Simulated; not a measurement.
**Single-point calculation, with input and output: MoC**

System: MoC (2 atoms in the cell).
Method: DFT, PBEsol, plane waves, PAW.

The structure derives from a Materials Project entry.

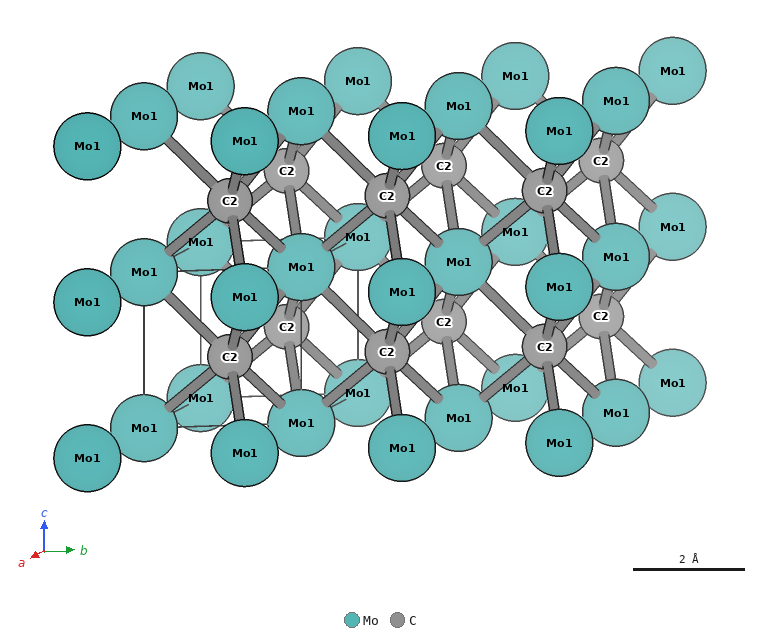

**Figure 1.** The input geometry (ball-and-stick view of the cell of the calculation, repeated 2 × 3 × 2, seen slightly off an axis; atoms are numbered from 1 in the order of the input). Near neighbours in the crystal (not all of them lie inside the picture): Mo has 6 C at 2.21 Å; C has 6 Mo at 2.21 Å.

**Input file**
```yaml
crystal:
  lattice:
    - [2.891792158, 0.0, 0.0]
    - [-1.445896079, 2.5043654713, 0.0]
    - [0.0, 0.0, 2.8891529969]
  atoms:
    - { symbol: Mo, position: [0.0, 0.0, 0.0] }
    - { symbol: C, position: [0.3333333333, 0.6666666667, 0.5] }
basis:
  ecutwfc: 420
  ecutrho_ratio: 0
kpoints:
  mp_grid: { grid: [18, 18, 14] }
hamiltonian:
  xc: pbesol
scf:
  occupations: { method: gaussian, width: 0.1 }
  max_iter: 80
output:
  forces: true
  eigenvalues: true
  stress: true
```

Launched with:
```bash
dft run input.yaml --threads 1 --pin off --max-ram 1331MiB --backend cpu --events-out ev --progress --plain --runs-dir out
```

**Output**
```
Error: invalid value for `basis.ecutrho_ratio`: must be in [1, 1024]; got 0
```

**What the run reported**

```csv
quantity,value
outcome,refused by the program
space group (tolerance 0.01 Å),P-6m2 (187)
hardware,"1 CPU thread, shared host"
```

**What went wrong**

This input holds a deliberate fault: a density cutoff under the waves' (`basis.ecutrho_ratio`). The density grid cannot represent the products of the waves. The program refused the input: “invalid value for `basis.ecutrho_ratio`: must be in [1, 1024]; got 0”

Timing: the run behind this (2 atoms in its input) lasted 0.11 s of wall time on one thread (processor not recorded). The program was a development build.
